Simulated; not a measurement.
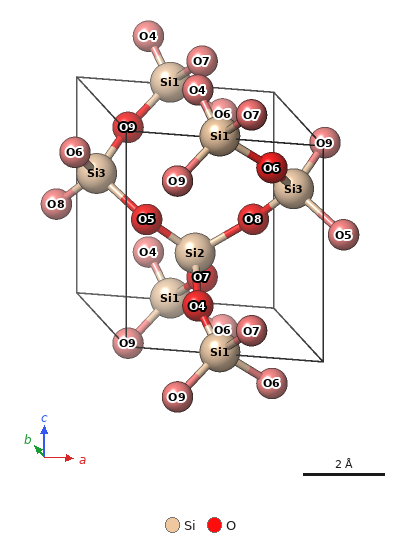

**Figure 1.** The structure as given in the input (ball-and-stick view of the cell of the calculation, seen slightly off an axis; neighbours outside the cell are drawn fainter; atoms are numbered from 1 in the order of the input). An atom can appear more than once, as a periodic image. Near neighbours in the periodic cell (some may lie outside the picture): Si has 4 O at 1.43 to 1.83 Å; O has 2 Si at 1.43 to 1.83 Å.

Run report: SiO$_{2}$, single-point calculation

The run: single-point calculation of SiO$_{2}$ (P1, 9 atoms in the cell). Method and program: DFT, PBE, plane waves, PAW, no spin polarisation.

The structure derives from an entry of the Crystallography Open Database. The run did not end well. Figures and captions count atoms from 1; the log counts them from 0 in places.

The program's output:
```
Engine: dft, aarch64-unknown-linux-gnu
Pseudopotentials: kind: paw
Pseudopotential: Si, paw, valence charge 4, recommended cutoff 420 eV (normal), Si.paw
Pseudopotential: O, paw, valence charge 6, recommended cutoff 420 eV (normal), O.paw
Functional definition: PBE
  parameter kappa = 0.804
  parameter beta = 0.06672455060314922
  exchange = pbe_x(kappa = kappa, mu = beta*pi^2/3)
  correlation = pbe_c(beta = beta)
Crystal: 9 atoms, lattice volume = 126.038 Å³
Basis set: ecut = 420 eV, 2485 PW (Γ), exchange–correlation on 72×72×80 points (8 copies of the dense FFT grid, shifted against one another)
Bands: 33, of which v1, the nominal top of the filled ones, is band 24 counted from 1 (23 counted from 0)
Symmetry: 1 space group operations
Space group: P1 (ITA 1), of the structure as read, at distance tolerance 5.0e-5 Å
k-points: 76 of 144 (time reversal used)
Non-local potential: Si, projectors of the file, l = 0: 2, l = 1: 2, l = 2: 2
Non-local potential: O, projectors of the file, l = 0: 2, l = 1: 2, l = 2: 1
PAW form: soft (Blöchl's): semilocal exchange-correlation on the pseudo side does not see the compensation charge
PAW one-centre angular grid: Si, 110 points (default); XC on 64 Gauss nodes
PAW one-centre angular grid: O, 110 points (default); XC on 64 Gauss nodes
Initial density: superposition of atomic densities (neutral atoms: chi_scale 0, normalization atom), corrected by the library's trained network
Initial wavefunctions: pseudopotential atomic-orbital guess
Functional: x = pbe(κ = 0.804, μ = 0.2195149727645171), c = pbe(β = 0.06672455060314922)
SCF iter   1: F=—  HF=-5319.003663 eV  |F-HF|=—  |Δ(HF+E_count)|=         —  Δρ=2.07e-3  dr2=2.67e-3  ethr=1.77e-3  ⟨swp⟩=8.6  Hψ=29189  notcnv=0
preconditioner: auto → Resta (q_TF=auto, 2.323 Å⁻¹)  ε∞=3.0  [insulator: Δε(μ)=5.196 eV  Ē_g=16.369 eV  σ=0.050 eV  W_gap=1.00  n_scr=22 (ndim 8)  ℏωp=22.9 eV  f_vac=0.195  D(μ)=0.00/eV (n_scr^D=0)  ε∞_Penn≈3.0]
SCF iter   2: F=—  HF=-5319.004849 eV  |F-HF|=—  |Δ(HF+E_count)|=   1.19e-3  Δρ=9.84e-4  dr2=5.16e-4  ethr=5.55e-6  ⟨swp⟩=5.7  Hψ=13967  notcnv=0
Error: did not converge after 2 iterations: dr2 = 5.16e-4 (threshold 1.00e-7), under the density mixer `msr1`, which `scf.mixing.algorithm: auto` chose by the deck's other keys (type `scf.mixing.algorithm: msr1` to keep it); raise `scf.max_iter`, which need not help a stalled SCF, or adjust the mixing (`scf.mixing`) or, under a smearing, its width (`scf.occupations.width`, in either direction: another width is another result); this run sums exchange and correlation on more points than the dense box has (`basis.xc_grid`), where a deck that converges on the dense box may not converge: try another level (where the key is left out runs that use forces, runs that use the stress, dielectric runs by a finite field, finite-displacement phonons, runs of phonons.displacement_patterns under a GGA or a meta-GGA, phonons by method: dfpt, dielectric runs by the response, runs on support functions, runs on PAW files under a meta-GGA or a hybrid on one, runs at kind: all_electron or under a hybrid on a GGA, runs under a text's formulas of a gradient, and runs on PAW files that evaluate rPW86 or Becke's exchange or LYP's correlation can take a finer level, which can go by the root key accuracy; a number is taken as typed), or, where it is served, `1`, the dense box, on which forces and the stress change with where the atoms sit on the grid; a lower level also moves a field's Born charges, by the response (dielectric, § Limitations, in the input reference) or by a finite field; under a meta-GGA, try another mixer (`scf.mixing.algorithm: anderson` or `broyden`); mind that the stability of the state on which such a run converges can go unchecked at the default of `scf.lower_state_search`; see `basis.xc_grid`, Limitations — the other mixer that `auto` picks from is left to try (`scf.mixing.algorithm: broyden`); it can need more iterations, either can converge an SCF that the other leaves open, and the two can end on different states; the input reference at `scf.mixing.algorithm` says more, and from which start to try it
```

This output came from the following input.

Input file:
```yaml
crystal:
  lattice:
    - [5.1048960568, 0.0, 0.0]
    - [-2.5524480284, 4.4209696688, 0.0]
    - [0.0, 0.0, 5.5846859316]
  atoms:
    - { symbol: Si, position: [0.4853641246, 0.0399859552, 0.0] }
    - { symbol: Si, position: [0.4853641246, 0.5399859552, 0.3333333333] }
    - { symbol: Si, position: [-0.0146358754, 0.5399859552, 0.6666666667] }
    - { symbol: O, position: [0.4159266473, 0.2079633236, 0.1666666667] }
    - { symbol: O, position: [0.2079633236, 0.4159266473, 0.5] }
    - { symbol: O, position: [0.7920366764, 0.2079633236, 0.8333333333] }
    - { symbol: O, position: [0.5840733527, 0.7920366764, 0.1666666667] }
    - { symbol: O, position: [0.7920366764, 0.5840733527, 0.5] }
    - { symbol: O, position: [0.2079633236, 0.7920366764, 0.8333333333] }
basis:
  ecutwfc: 420
kpoints:
  mp_grid: { grid: [6, 6, 4] }
hamiltonian:
  xc: pbe
scf:
  occupations: { method: gaussian, width: 0.05 }
  max_iter: 2
output:
  forces: true
  eigenvalues: true
  stress: true
```

Launched with:
```bash
dft run input.yaml --threads 2 --pin off --max-ram 5120MiB --backend cpu --events-out ev --progress --plain --runs-dir out
```

What the run reported:

| quantity | value |
| --- | --- |
| outcome | not converged |
| space group (tolerance 0.01 Å) | P1 (1) |
| hardware | 2 threads of Arm Neoverse V1, 24 GiB of memory available, shared host |
| wall time | 12 s (CPU time 23 s) |
| peak memory | 0.45 GiB |

The input was spoiled on purpose: too few SCF iterations. The cap is below what the field needs. The run did not converge: “did not converge after 2 iterations: dr2 = 5.16e-4 (threshold 1.00e-7), under the density mixer `msr1`, which `scf.mixing.algorithm: auto` chose by the deck's other keys (type `scf.mixing.algorithm: msr1` to keep it) …” Its last values are not results.
